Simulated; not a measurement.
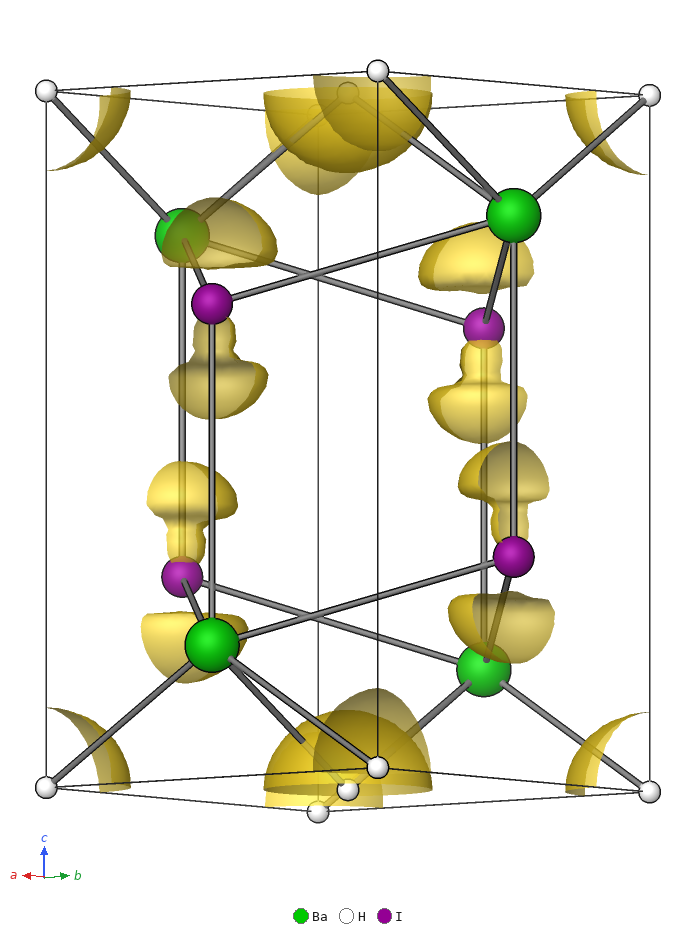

BaHI. Density of the Kohn–Sham states from −0.6 to 0.0 eV about the valence-band maximum (the top of the valence band), scaled to one electron a cell: yellow surface at 0.02 1/Å³, in the conventional cell seen at an oblique angle.

Space group P4/nmm; not relaxed (largest force 0.6 eV/Å). Spin-orbit coupling, left out here, splits and shifts the levels of such heavy elements, by tenths of an eV up to several eV.

Method: DFT PBE, scalar-relativistic, plane waves, PAW.

In a PAW calculation such maps are meaningful between the atoms, not at the nuclei.

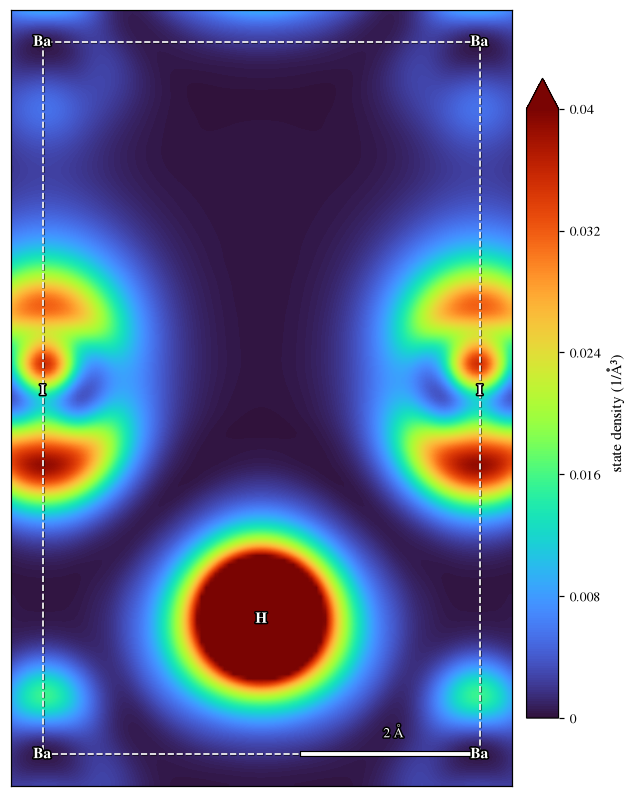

The same field as a map on the (010) plane of the conventional cell.

Describe these states.

Answer. Löwdin projections on the PAW files' atomic orbitals give H 1s (55 %) and I 5p (40 %).
In space (atomic cells sized by Bader volumes) the density divides as H about 50 %, I about 40 % and Ba about 10 %.
It nearly vanishes midway along the shortest Ba–I contact.

Cost of the run: 14 s on 2 threads of Arm Neoverse N1, with other jobs on the host, peak memory 0.5 GiB.
